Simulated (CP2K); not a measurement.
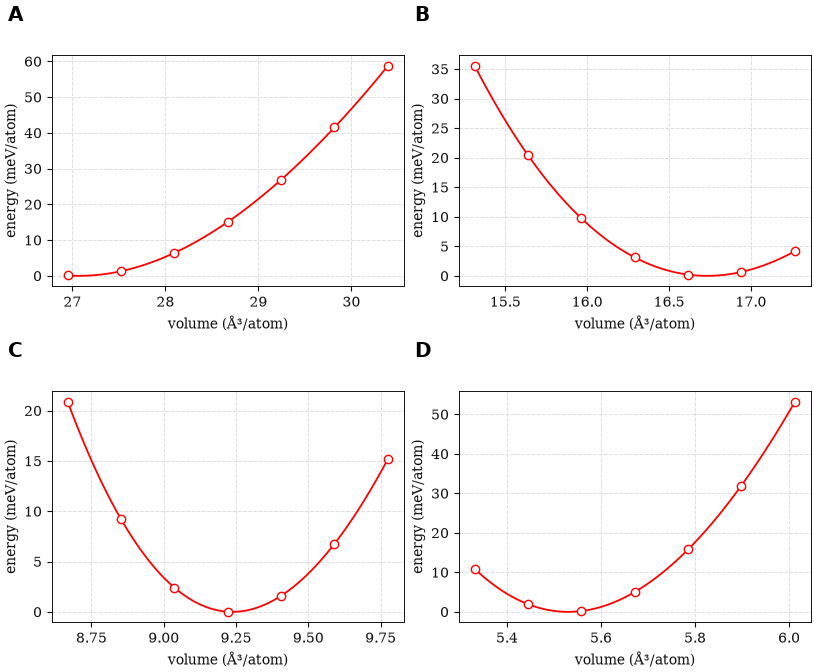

Each panel shows the energy against volume for one of these solids: BeSe, F-43m (No. 216); C, Fd-3m (No. 227); MgO, Fm-3m (No. 225); PbSe, Fm-3m (No. 225).

Method: DFT in Gaussian orbitals with a plane-wave density, no spin polarisation; energies at scaled volumes of the given cell, shape and fractions fixed, counted from the fit's minimum, third-order Birch-Murnaghan fit (CP2K 2026.2). Level: LDA.

**Match the panels to the solids.**

A is PbSe (energy from 0.09 meV/atom to 58.69 meV/atom, V0 27.07 Å³/atom, B0 56.3 GPa); B is BeSe (energy from 0.20 meV/atom to 35.52 meV/atom, V0 16.73 Å³/atom, B0 82 GPa); C is MgO (energy from 0.00 meV/atom to 20.86 meV/atom, V0 9.237 Å³/atom, B0 171 GPa); D is C (energy from 0.20 meV/atom to 53.07 meV/atom, V0 5.53 Å³/atom, B0 462 GPa).

For PbSe, limits of the calculation: spin-orbit coupling left out, heavy elements.

Timing: 4 timed runs behind this (LDA equation of state; inputs of 2 atoms) needed 84 s to 6.4 min of wall time each, on one thread of Arm Neoverse V1 or Arm Neoverse V2. The hosts were shared with other jobs.
